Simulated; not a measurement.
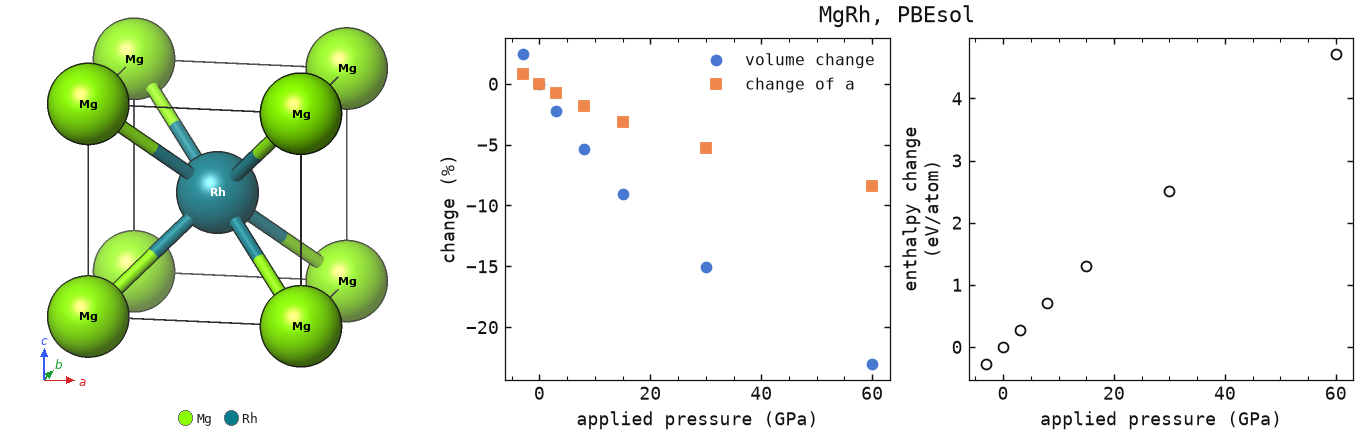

Calculation: volume, enthalpy and cell of a crystal along a series of hydrostatic pressures at zero temperature, keeping its symmetry; changes are against the given cell; the k mesh follows the cell and the gap; plane waves with PAW datasets, Γ-centred k mesh; energies extrapolated to zero smearing. Level: PBEsol, no spin polarisation.

```
                        setting     value
                    wave cutoff    420 eV
                    occupations  Gaussian
        k mesh at zero pressure  14×14×14
smearing width at zero pressure    0.1 eV
```

The given structure:
```cif
data_structure
_symmetry_space_group_name_H-M 'P 1'
_symmetry_Int_Tables_number 1
_cell_length_a 3.0827
_cell_length_b 3.0827
_cell_length_c 3.0827
_cell_angle_alpha 90.000
_cell_angle_beta 90.000
_cell_angle_gamma 90.000
_cell_volume 29.30
loop_
_atom_site_label
_atom_site_type_symbol
_atom_site_fract_x
_atom_site_fract_y
_atom_site_fract_z
_atom_site_occupancy
Mg1 Mg 0.00000 0.00000 0.00000 1
Rh1 Rh 0.50000 0.50000 0.50000 1
```

**Figure.** Volume change, change of a and enthalpy change against applied pressure for MgRh, space group Pm-3m (No. 221). The conventional cell is drawn beside the plot.

The change of b equals the change of a; the change of c equals the change of a.

The volume change falls from 2.47 % at applied pressure −3 GPa to −23.04 % at 60 GPa. The change of a falls from 0.82 % at applied pressure −3 GPa to −8.36 % at 60 GPa. The enthalpy change rises from −0.28 eV/atom at applied pressure −3 GPa to 4.72 eV/atom at 60 GPa. The solid is metallic at every point.

Timing: 7 timed runs behind this (inputs of 2 atoms) took 7.5 to 16 s of wall time each (median 9.4 s), on one thread of Arm Neoverse V1 or Arm Neoverse V2. Of these: PBEsol cell relaxation, 16 s. Launch command of the longest: `dft run input.yaml --threads 1 --pin off --max-ram 3072MiB --backend cpu --events-out ev --progress --plain --runs-dir out`. The hosts were shared, and the program was a development build.
